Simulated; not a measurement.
**Al3Cu2: geometry relaxation (part 2 of 2)**

Continued. System: Al3Cu2 (P-3m1, 5 atoms in the cell). Method: DFT, PBEsol, dispersion d3bjatm, plane waves, PAW, no spin polarisation; cutoff 420 eV, 12×12×8 k-mesh, Gaussian smearing of 0.1 eV. The structure derives from a Materials Project entry.

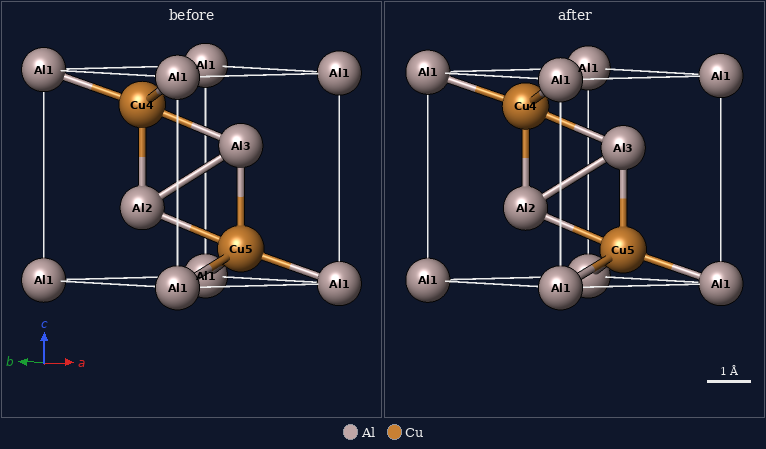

Figure 1. Before (left) and after (right) the relaxation, at one scale (ball-and-stick view of the cell of the calculation, seen at an oblique angle). The energy falls by 25.8 meV per cell of the calculation in 3 geometry steps. Largest force component: 0.059 eV/Å at the start, 0.0084 eV/Å at the end. The pressure goes from −3.42 to 0.02 GPa. The largest moves relative to the cell, 0.014 Å, are those of Cu4 and Cu5. Largest moves by element: Cu 0.014 Å, Al 0.010 Å. The volume changes by −3.0 %, with a = b 4.092 → 4.056 Å (−0.9 %), c 4.993 → 4.933 Å (−1.2 %). Distances before and after: Al2–Al3 2.798 → 2.760 Å, Al2–Cu4 2.548 → 2.513 Å, Al1–Cu4 2.495 → 2.467 Å, Al2–Cu5 2.545 → 2.530 Å. The space group stays P-3m1 (No. 164). A last SCF at the same geometry on a re-selected plane-wave basis shifts the energy by +0.8 meV per cell of the calculation. (Atoms are counted from 1 in the order of the input.)

```
basis re-selected at this cell: Δ(F+E_penalty+E_count) = +8.352e-4 eV, ΔP = -0.011 GPa vs the last step (what re-selecting the basis moved, of the pressure what is left beyond the Pulay correction that the steps carried, after the strain that the cell walked since its last selection, with what the two solves' SCF thresholds leave and, on support functions, any second-order correction that the steps lacked; it is no measure of the basis error at this ecutwfc). This SCF's stress stands 2.67e-2 GPa from its target on what of the cell is left free (relax.cell.stress_tol is 5.00e-2 GPa) and its largest allowed force component is 8.36e-3 eV/Å (relax.f_tol is 1.00e-2 eV/Å): within both
SCF converged after 6 iterations
Free energy (F): -14753.823667 eV
Harris-Foulkes:  -14753.823667 eV  (|F-HF|=3.64e-12)
Internal energy: -14753.817338 eV  (E = F + TS)
E sigma→0 (E₀):  -14753.820502 eV
Entropy (-TS):   -0.006329 eV (-1.266 meV/atom)
Fermi energy:    11.725925 eV
--- Per-component energies (eV) ---
  E_band       = -916.552932
  E_kinetic    = 674.434346
  E_local      = -11549.187241  (includes V_loc(G=0)·N_el)
  E_nonlocal   = 802.592522
  E_hartree    = 5186.121632
  E_xc         = -300.618483
  E_vxc        = -324.063289  (∫ρ·V_xc dr)
  E_paw        = -4607.593017  (= ΣΔE_a)
  E_vpaw       = -892.573058  (= ΣTr[D̂ρ^β])
  E_aug_tail   = 0.000439  (compensation charges beyond the density's cutoff)
  E_ewald      = -4958.230300
  E_disp       = -1.807057  (pairwise vdW)
  E_core_change = 0.469821  (= ΣΔE_core)
  E_smearing   = -0.006329  (= −TS)
  E_closure    = -0.000000  (closes the sum)
  Σ components = -14753.823667   (vs F -14753.823667, Δ=0.00e0)
--- Forces (eV/Å), atoms counted from 1 ---
  atom   1  Al    -0.00000000    -0.00000000     0.00000000
  atom   2  Al     0.00000000    -0.00000000    -0.00017400
  atom   3  Al    -0.00000000     0.00000000     0.00017400
  atom   4  Cu     0.00000000    -0.00000000     0.00836097
  atom   5  Cu    -0.00000000     0.00000000    -0.00836097
  max |Σ_I F_I| component: 1.16e-18 eV/Å
--- Stress (GPa, compression-positive) ---
        0.026739      -0.000000      -0.000000
       -0.000000       0.026739      -0.000000
       -0.000000      -0.000000       0.001507
  P = ⅓ Tr σ = 0.0183 GPa (0.183 kbar)
--- Band table (eV; the first three rows and the last of 131) ---
  k-point 0: bands = ["-102.3982", "-102.3966", "-59.9161", "-59.9093", "-59.9046", "-59.9046", "-59.8965", "-59.8965", "0.1922", "5.1183", "5.6630", "6.2023", "6.2023", "6.5684", "6.5684", "7.1144", "7.1144", "7.5114", "7.5114", "7.9900", "7.9970", "11.4821", "11.4821", "13.0839", "13.0839", "14.3756", "14.7078", "17.1699", "17.1699"]
  k-point 1: bands = ["-102.3982", "-102.3966", "-59.9161", "-59.9093", "-59.9046", "-59.9046", "-59.8965", "-59.8965", "0.2829", "4.5469", "5.8775", "6.1890", "6.1890", "6.5601", "6.5601", "7.1362", "7.1362", "7.4738", "7.5114", "7.5114", "9.0495", "11.5852", "11.5852", "13.1338", "13.1338", "14.3976", "14.7612", "16.2968", "16.2968"]
  k-point 2: bands = ["-102.3982", "-102.3966", "-59.9161", "-59.9093", "-59.9046", "-59.9046", "-59.8965", "-59.8965", "0.5484", "3.6245", "6.0417", "6.1594", "6.1594", "6.5385", "6.5385", "7.1940", "7.1940", "7.2848", "7.5051", "7.5051", "10.5210", "11.8879", "11.8879", "13.2640", "13.2640", "14.4596", "14.9092", "15.2338", "15.2338"]
  k-point 130: bands = ["-102.3974", "-102.3974", "-59.9144", "-59.9144", "-59.9058", "-59.8990", "-59.8990", "-59.8955", "4.7382", "4.8540", "4.8540", "5.2787", "5.2787", "6.0810", "6.7968", "6.7968", "6.8100", "7.2006", "7.4772", "7.4772", "7.7925", "7.8549", "7.8549", "9.2471", "16.5131", "16.9423", "16.9423", "17.8398", "17.8398"]
--- Relaxed structure (4 steps of the walk, 4 accepted, 1 SCFs on fresh bases) ---
  F+E_penalty+E_count = -14753.82366657 eV   max|allowed force component| = 8.361e-3 eV/Å   (the final SCF, on the basis selected at the relaxed cell)
  cell:  # Å, volume = 70.2622 Å³
    - [4.055555962873359, 1.0714880540671356e-33, -6.334277548022483e-18]
    - [-2.0277779814366794, 3.5122144903177874, 3.1671387740112418e-18]
    - [-7.728743843733055e-18, -6.152338522639266e-34, 4.932765234730755]
  atoms:
    - { symbol: Al, position: [-8.654498384713951e-36, 1.0869494759776665e-35, -6.948929965499201e-20] }
    - { symbol: Al, position: [0.33333333333333326, 0.6666666666666665, 0.35188996315088644] }
    - { symbol: Al, position: [0.6666666666666665, 0.33333333333333326, 0.6481100368491136] }
    - { symbol: Cu, position: [0.33333333333333326, 0.6666666666666665, 0.8424331212020568] }
    - { symbol: Cu, position: [0.6666666666666665, 0.33333333333333326, 0.15756687879794307] }
```

## Trajectory as extended XYZ (Å, eV, eV/Å), 5 frames, from step=1 to step=5
```
5
Lattice="4.0920 0.0000 0.0000 -2.0460 3.5437 0.0000 0.0000 0.0000 4.9928" Properties=species:S:1:pos:R:3:forces:R:3 step=1 energy=-14753.79873 pressure_GPa=-3.42
Al    0.0000    0.0000    0.0000    0.0000   0.0000   0.0000
Al    0.0000    2.3625    1.7471    0.0000   0.0000   0.0303
Al    2.0460    1.1812    3.2457    0.0000   0.0000  -0.0303
Cu    0.0000    2.3625    4.1915    0.0000   0.0000   0.0585
Cu    2.0460    1.1812    0.8013    0.0000   0.0000  -0.0585
5
Lattice="4.0655 0.0000 0.0000 -2.0328 3.5208 0.0000 0.0000 0.0000 4.9568" Properties=species:S:1:pos:R:3:forces:R:3 step=2 energy=-14753.82107 pressure_GPa=-1.14
Al    0.0000    0.0000    0.0000    0.0000   0.0000   0.0000
Al    0.0000    2.3472    1.7400    0.0000   0.0000   0.0030
Al    2.0328    1.1736    3.2167    0.0000   0.0000  -0.0030
Cu    0.0000    2.3472    4.1669    0.0000   0.0000   0.0522
Cu    2.0328    1.1736    0.7899    0.0000   0.0000  -0.0522
5
Lattice="4.0547 0.0000 0.0000 -2.0273 3.5115 0.0000 0.0000 0.0000 4.9319" Properties=species:S:1:pos:R:3:forces:R:3 step=3 energy=-14753.82444 pressure_GPa=0.11
Al    0.0000    0.0000    0.0000    0.0000   0.0000   0.0000
Al    0.0000    2.3410    1.7345    0.0000   0.0000   0.0031
Al    2.0273    1.1705    3.1974    0.0000   0.0000  -0.0031
Cu    0.0000    2.3410    4.1529    0.0000   0.0000   0.0208
Cu    2.0273    1.1705    0.7790    0.0000   0.0000  -0.0208
5
Lattice="4.0556 0.0000 0.0000 -2.0278 3.5122 0.0000 0.0000 0.0000 4.9328" Properties=species:S:1:pos:R:3:forces:R:3 step=4 energy=-14753.82450 pressure_GPa=0.03
Al    0.0000    0.0000    0.0000    0.0000   0.0000   0.0000
Al    0.0000    2.3415    1.7358    0.0000   0.0000  -0.0003
Al    2.0278    1.1707    3.1970    0.0000   0.0000   0.0003
Cu    0.0000    2.3415    4.1555    0.0000   0.0000   0.0084
Cu    2.0278    1.1707    0.7772    0.0000   0.0000  -0.0084
5
Lattice="4.0556 0.0000 0.0000 -2.0278 3.5122 0.0000 0.0000 0.0000 4.9328" Properties=species:S:1:pos:R:3:forces:R:3 step=5 energy=-14753.82367 pressure_GPa=0.02
Al    0.0000    0.0000    0.0000    0.0000   0.0000   0.0000
Al    0.0000    2.3415    1.7358    0.0000   0.0000  -0.0002
Al    2.0278    1.1707    3.1970    0.0000   0.0000   0.0002
Cu    0.0000    2.3415    4.1555    0.0000   0.0000   0.0084
Cu    2.0278    1.1707    0.7772    0.0000   0.0000  -0.0084
```

The run was set up as follows.

## The input
```yaml
crystal:
  lattice:
    - [4.0919516368, 0.0, 0.0]
    - [-2.0459758184, 3.5437340685, 0.0]
    - [0.0, 0.0, 4.9927787]
  atoms:
    - { symbol: Al, position: [0.0, 0.0, 0.0] }
    - { symbol: Al, position: [0.33333333, 0.66666667, 0.34992535] }
    - { symbol: Al, position: [0.66666667, 0.33333333, 0.65007465] }
    - { symbol: Cu, position: [0.33333333, 0.66666667, 0.83951213] }
    - { symbol: Cu, position: [0.66666667, 0.33333333, 0.16048787] }
basis:
  ecutwfc: 420
kpoints:
  mp_grid: { grid: [12, 12, 8] }
hamiltonian:
  xc: pbesol
  dispersion: d3bjatm
scf:
  occupations: { method: gaussian, width: 0.1 }
output:
  forces: true
  eigenvalues: true
  stress: true
relax:
  adjacent_minimum: "off"
  f_tol: 0.01
  max_steps: 80
  cell: { stress_tol: 0.05 }
```

Launched with:
```bash
dft run input.yaml --threads 2 --pin off --max-ram 5120MiB --backend cpu --events-out ev --progress --plain --runs-dir out
```

## Key numbers

| quantity | value |
| --- | --- |
| outcome | converged |
| space group (tolerance 0.01 Å) | P-3m1 (164) |
| electrons treated | 47 |
| free energy | −14753.8237 eV |
| Fermi energy | 11.726 eV |
| gap on the k-point mesh | none (metallic) |
| pressure | 0.02 GPa |
| final volume | 70.26 Å³ |
| largest force (length of the vector) at the end | 0.008 eV/Å |
| final cell | a = 4.056 Å, b = 4.056 Å, c = 4.933 Å, α = 90.00°, β = 90.00°, γ = 120.00° |
| hardware | 2 threads of Intel Xeon @ 2.50GHz (Skylake/Cascade Lake), 189 GiB of memory available, shared host |
| wall time | 67 s (CPU time 2.2 min) |
| peak memory | 0.54 GiB |

Settings noted for this run: hamiltonian.dispersion set to d3bjatm.
